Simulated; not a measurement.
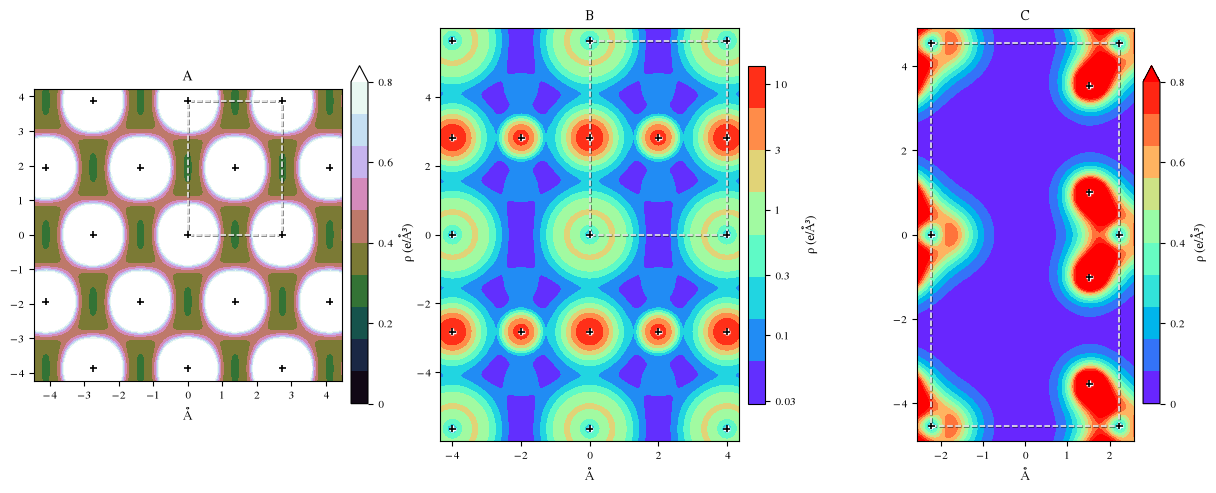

The valence pseudo-density of 3 systems, each on a plane through atoms (crosses mark nuclei in the plane).

All numbers below come from DFT PBE, scalar-relativistic, plane waves, PAW.

System 1: Mn, the (101̄) plane of the conventional cell. Space group Im-3m; changed on purpose from its base cell (volume × 0.94); computed pressure about 15 GPa in this cell; spin-polarised.

```cif
data_structure
_symmetry_space_group_name_H-M 'P 1'
_symmetry_Int_Tables_number 1
_cell_length_a 2.7395
_cell_length_b 2.7395
_cell_length_c 2.7395
_cell_angle_alpha 90.000
_cell_angle_beta 90.000
_cell_angle_gamma 90.000
_cell_volume 20.56
loop_
_atom_site_label
_atom_site_type_symbol
_atom_site_fract_x
_atom_site_fract_y
_atom_site_fract_z
_atom_site_occupancy
Mn1 Mn 0.00000 0.00000 0.00000 1
Mn2 Mn 0.50000 0.50000 0.50000 1
```

System 2: BaLiF₃, the (110) plane of the conventional cell. Space group Pm-3m; a cell that goes back to a database of computed crystals (as listed there, or changed since), not necessarily the ambient phase; computed pressure about 3 GPa in this cell.

System 3: RbBH₄, the (11̄0) plane of the conventional cell. Space group C222; changed on purpose from its base cell (volume × 1.10, shape and atoms relaxed).

```
Rb B H
1.0
     6.41283    0.00000    0.00000
     0.00000    6.43269    0.00000
     0.00000    0.00000    4.45305
Rb B H
2 2 8
Direct
  0.00000 0.00000 0.00000
  0.50000 0.50000 0.00000
  0.00000 0.50000 0.50000
  0.50000 0.00000 0.50000
  0.11106 0.38923 0.65940
  0.61106 0.88923 0.65940
  0.38894 0.11077 0.65940
  0.88894 0.61077 0.65940
  0.38894 0.88923 0.34060
  0.88894 0.38923 0.34060
  0.11106 0.61077 0.34060
  0.61106 0.11077 0.34060
```

**Match each panel to its system.**

Panel A is system 1, Mn: the plane holds Mn. Mn–Mn (2.37 Å): the density is about 0.44 e/Å³ at the midpoint. Panel B is system 2, BaLiF₃: the plane holds Ba, Li and F. Li–F (1.99 Å): ρ is about 0.27 e/Å³ halfway. Panel C is system 3, RbBH₄: the plane holds B and H. B–H (1.23 Å): ρ is about 1.1 e/Å³ halfway.

Wall-clock times: PBE single point (2 runs), 2.8 to 7.2 s each; PBE fixed-volume relaxation (6 atoms), 24 s. They ran on one thread of Arm Neoverse V1 or Arm Neoverse V2. Launch command: `dft run input.yaml --threads 1 --pin off --max-ram 2560MiB --backend cpu --events-out ev --progress --plain --runs-dir out`. This isn't a like-for-like benchmark. The hosts were shared, so the times are rough. The program was a development build.
